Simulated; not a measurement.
# LiScS₂: single-point calculation

LiScS₂ (R-3m, 4 atoms in the cell), computed with DFT PBE, scalar-relativistic, plane waves, PAW, no spin polarisation.

The structure derives from a Materials Project entry.

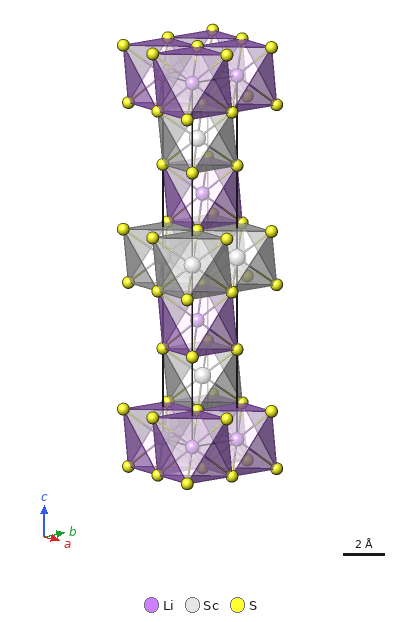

Fig. 1: The structure as given in the input (polyhedral view of the cell 3 times as large as that of the calculation, set on its symmetry axes, seen slightly off an axis; polyhedra are completed across the faces of the cell).

Input:
```yaml
crystal:
  lattice:
    - [1.8454424101, 1.0654666722, 6.0488858]
    - [-1.8454424101, 1.0654666722, 6.0488858]
    - [0.0, -2.1309333445, 6.0488858]
  atoms:
    - { symbol: Li, position: [0.0, 0.0, 0.0] }
    - { symbol: Sc, position: [0.5, 0.5, 0.5] }
    - { symbol: S, position: [0.75277692, 0.75277692, 0.75277692] }
    - { symbol: S, position: [0.24722308, 0.24722308, 0.24722308] }
basis:
  ecutwfc: 420
kpoints:
  mp_grid: { grid: [9, 9, 9] }
hamiltonian:
  xc: pbe
scf:
  occupations: { method: gaussian, width: 0.05 }
output:
  forces: true
  stress: true
  eigenvalues: true
  write_density: true
  write_potential: true
  elf: true
  volumetric_format: npy
```

Run on 1 thread of an x86-64 CPU, shared host.

Launch command:
```bash
dft run input.yaml --threads 1 --pin off --max-ram 1228MiB --backend cpu --events-out ev --progress --plain --runs-dir out
```

Log:
```
basis.fft_grid_basis auto: the FFT boxes are laid along the combinations [[1, -1, 0], [0, 1, 0], [0, -1, 1]] of the cell's own vectors, 3.691, 6.413 and 3.691 Å long. The dense box has 25×45×25 points. Along the cell's own vectors, as sized, it would have 45×45×45, 3.24 times as many. Of the 12 symmetry operations that the crystal satisfies within crystal.symmetry.tolerance (time reversal apart; of a slab, those that keep its plane) the dense box along the cell's own vectors carries 12, and the one as laid loses 8 of those. basis.fft_grid_basis: typed keeps the cell's own vectors: state it where this run's energies or levels are differenced outside the engine with another run's, or held beside a run that keeps those vectors. Those combinations have planes normal to reciprocal vector 3, as the cell's own vectors have. Each planar average written beside output.write_density, output.write_potential has a row for each plane of the box: 25. The volumetric files lie along those combinations, not along the cell's own vectors: a cube or XSF file states them, and fields.json those of NumPy files.
Engine: dft, x86_64-unknown-linux-gnu
Pseudopotentials: kind: paw
Pseudopotential: Li, paw, valence charge 3, recommended cutoff 420 eV (normal), Li.paw
Pseudopotential: Sc, paw, valence charge 11, recommended cutoff 420 eV (normal), Sc.paw
Pseudopotential: S, paw, valence charge 6, recommended cutoff 420 eV (normal), S.paw
Functional definition: PBE
  parameter kappa = 0.804
  parameter beta = 0.06672455060314922
  exchange = pbe_x(kappa = kappa, mu = beta*pi^2/3)
  correlation = pbe_c(beta = beta)
Crystal: 4 atoms, lattice volume = 71.362 Å³
Basis set: ecut = 420 eV, 1425 PW (Γ), FFT grids on a1−a2, a2, −a2+a3, exchange–correlation on 50×90×50 points (8 copies of the dense FFT grid, shifted against one another)
Bands: 17, of which v1, the nominal top of the filled ones, is band 13 counted from 1 (12 counted from 0)
Symmetry: 12 space group operations
Space group: R-3m (ITA 166), of the structure as read, at distance tolerance 4.1e-5 Å
k-points: 85 of 729
Non-local potential: Li, projectors of the file, l = 0: 3, l = 1: 2, l = 2: 1
Non-local potential: Sc, projectors of the file, l = 0: 3, l = 1: 2, l = 2: 3, l = 3: 1
Non-local potential: S, projectors of the file, l = 0: 2, l = 1: 2, l = 2: 2
PAW form: soft (Blöchl's): semilocal exchange-correlation on the pseudo side does not see the compensation charge
PAW one-centre angular grid: Li, 110 points (default); XC on 64 Gauss nodes
PAW one-centre angular grid: Sc, 590 points (default); XC on 64 Gauss nodes
PAW one-centre angular grid: S, 110 points (default); XC on 64 Gauss nodes
Initial density: superposition of atomic densities (neutral atoms: chi_scale 0, normalization atom), corrected by the library's trained network
Initial wavefunctions: pseudopotential atomic-orbital guess
Functional: x = pbe(κ = 0.804, μ = 0.2195149727645171), c = pbe(β = 0.06672455060314922)
SCF iter   1: F=—  HF=-4151.777808 eV  |F-HF|=—  |Δ(HF+E_count)|=         —  Δρ=9.32e-4  dr2=7.63e-4  ethr=1.77e-3  ⟨swp⟩=5.2  Hψ=6584  notcnv=0
preconditioner: auto → none  [insulator: Δε(μ)=1.503 eV  Ē_g=7.691 eV  σ=0.050 eV  W_gap=1.00  n_scr=16 (ndim 8)  ℏωp=17.6 eV  f_vac=0.000  D(μ)=0.00/eV (n_scr^D=0)  ε∞_Penn≈6.2]
SCF iter   2: F=—  HF=-4151.777498 eV  |F-HF|=—  |Δ(HF+E_count)|=   3.10e-4  Δρ=3.74e-4  dr2=1.64e-4  ethr=2.93e-6  ⟨swp⟩=2.4  Hψ=3059  notcnv=0
SCF iter   3: F=—  HF=-4151.777568 eV  |F-HF|=—  |Δ(HF+E_count)|=   6.93e-5  Δρ=1.77e-4  dr2=7.23e-5  ethr=6.31e-7  ⟨swp⟩=2.0  Hψ=1955  notcnv=0
SCF iter   4: F=—  HF=-4151.777537 eV  |F-HF|=—  |Δ(HF+E_count)|=   3.06e-5  Δρ=6.45e-5  dr2=1.31e-6  ethr=2.78e-7  ⟨swp⟩=2.0  Hψ=1955  notcnv=0
iter 5 did not close the SCF: its close was put off for the readings that it lacked (scf_convergence_deferred on its scf_iter line)
SCF iter   5: F=-4151.777542 eV  HF=-4151.777542 eV  |F-HF|=1.07e-7  |Δ(HF+E_count)|=   5.34e-6  Δρ=1.22e-5  dr2=7.69e-8  ethr=5.05e-9  ⟨swp⟩=2.0  Hψ=2125  notcnv=0
SCF iter   6: F=-4151.777542 eV  HF=-4151.777542 eV  |F-HF|=1.48e-9  |Δ(HF+E_count)|=   1.42e-7  Δρ=1.88e-6  dr2=9.96e-10  ethr=2.96e-10  ⟨swp⟩=5.4  Hψ=8141  notcnv=0
SCF 1 converged in 6 iterations: F = -4151.777542 eV  dr2 = 9.96e-10
  greatest PAW one-centre occupation: 1.000 electrons in one spin orbital (limit 2), on the Li atom at site 0 (counted from 0), in its partial waves of l = 0
```

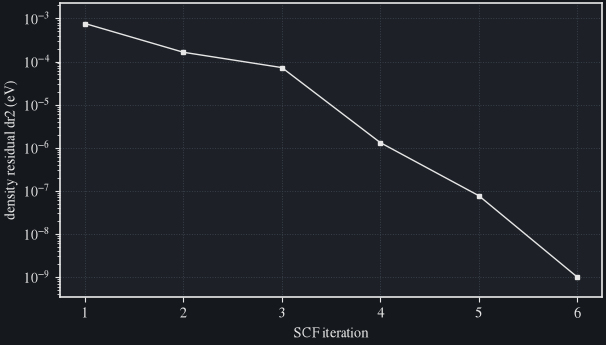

Fig. 2: Convergence of the self-consistent field: density residual dr2 against the SCF iteration. The residual falls at every step.

```
SCF converged after 6 iterations
Free energy (F): -4151.777542 eV
Harris-Foulkes:  -4151.777542 eV  (|F-HF|=1.48e-9)
Internal energy: -4151.777542 eV  (E = F + TS)
E sigma→0 (E₀):  -4151.777542 eV
Fermi energy:    7.084241 eV
--- Per-component energies (eV) ---
  E_band       = -260.508209
  E_kinetic    = 499.397522
  E_local      = -1351.316529  (includes V_loc(G=0)·N_el)
  E_nonlocal   = 103.241910
  E_hartree    = 473.624049
  E_xc         = -312.404167
  E_vxc        = -321.967258  (∫ρ·V_xc dr)
  E_paw        = -2176.154864  (= ΣΔE_a)
  E_vpaw       = -137.111935  (= ΣTr[D̂ρ^β])
  E_aug_tail   = 0.000025  (compensation charges beyond the density's cutoff)
  E_ewald      = -1388.165489
  E_smearing   = -0.000000  (= −TS)
  E_closure    = -0.000000  (closes the sum)
  Σ components = -4151.777542   (vs F -4151.777542, Δ=0.00e0)
--- Forces (eV/Å), atoms counted from 1 ---
  atom   1  Li     0.00000000     0.00000000     0.00000000
  atom   2  Sc     0.00000000     0.00000000     0.00000000
  atom   3  S      0.00000000    -0.00000000     0.01769658
  atom   4  S      0.00000000     0.00000000    -0.01769658
  max |Σ_I F_I| component: 6.57e-32 eV/Å
--- Stress (GPa, compression-positive) ---
        0.265297       0.000000       0.000000
        0.000000       0.265297      -0.000000
        0.000000      -0.000000       0.548353
  P = ⅓ Tr σ = 0.3596 GPa (3.596 kbar)
--- Band table (eV; the first three rows and the last of 85) ---
  k-point 0: bands = ["-42.6796", "-38.6963", "-21.3152", "-21.2414", "-21.2414", "-6.0985", "-4.9256", "2.1617", "4.5793", "4.5793", "6.2679", "6.3251", "6.3251", "8.7412", "8.7412", "9.1182", "10.7507"]
  k-point 1: bands = ["-42.6785", "-38.6961", "-21.3123", "-21.2550", "-21.2443", "-5.9935", "-4.9100", "2.3044", "4.2727", "4.5882", "5.6892", "6.1016", "6.2537", "8.7563", "8.9935", "9.2340", "10.3257"]
  k-point 2: bands = ["-42.6758", "-38.6957", "-21.3051", "-21.2892", "-21.2519", "-5.7099", "-4.8699", "2.6923", "3.7365", "4.4723", "4.5822", "5.7111", "5.8546", "8.6115", "9.4292", "9.5588", "10.3843"]
  k-point 84: bands = ["-42.6785", "-38.6961", "-21.3125", "-21.2550", "-21.2443", "-5.7277", "-5.2725", "3.5156", "3.8356", "4.6735", "5.0770", "5.5490", "5.9435", "8.7027", "8.9900", "9.3939", "10.4009"]
```

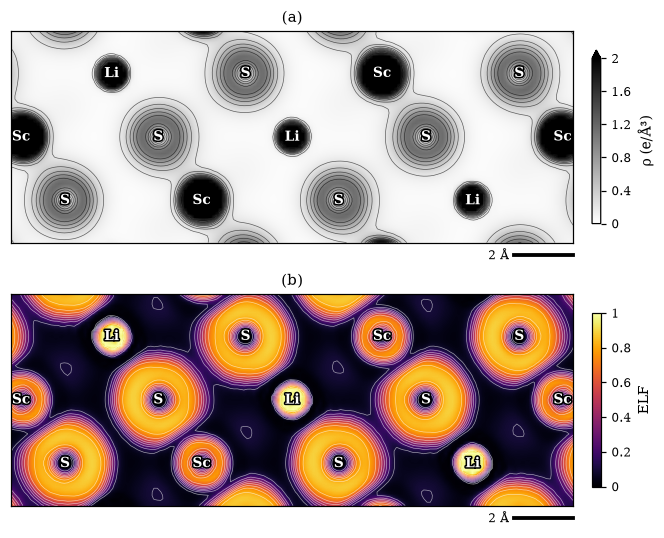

Fig. 3: (a) valence charge density (pseudo); (b) electron localisation function on the (110) plane of the conventional cell. The section cuts through Li, Sc and S sites. Sc–S (2.58 Å): ρ at the midpoint is about 0.35 e/Å³; the ELF is about 0.45 at the midpoint. Li–S (2.64 Å): ρ is about 0.2 e/Å³ halfway; the ELF is about 0.75 at the midpoint, which marks ionic bonding with no shared pair. Away from the nuclei the density in this plane falls to 0.03 e/Å³ at its lowest. The strong features right at Li and Sc lie inside the PAW spheres (semicore, d or f shells) and say nothing about bonding. In a PAW calculation such maps are meaningful between the atoms, not at the nuclei.

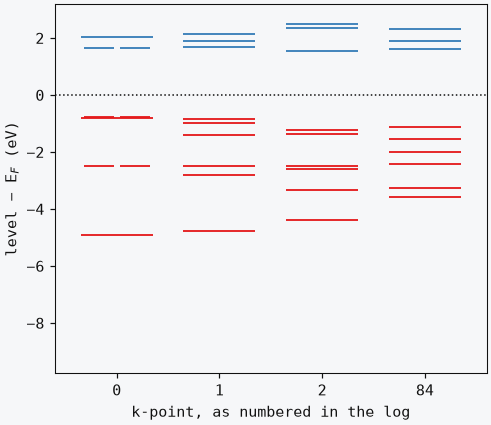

Fig. 4: Kohn–Sham levels near the Fermi level (dotted) at the few k-points that the log prints; levels within 0.02 eV of each other stand side by side. Among these points the highest filled and lowest empty levels are 2.29 eV apart; the gap on the full mesh, 1.52 eV, has an edge at a point that isn't printed.

Summary:

| quantity | value |
| --- | --- |
| outcome | converged |
| space group (tolerance 0.01 Å) | R-3m (166) |
| electrons treated | 26 |
| free energy | −4151.7775 eV |
| Fermi energy | 7.084 eV |
| gap on the k-point mesh | 1.52 eV |
| pressure | 0.36 GPa |
| largest force (length of the vector) | 0.018 eV/Å |
| wall time | 7.2 s |
| peak memory | 0.45 GiB |
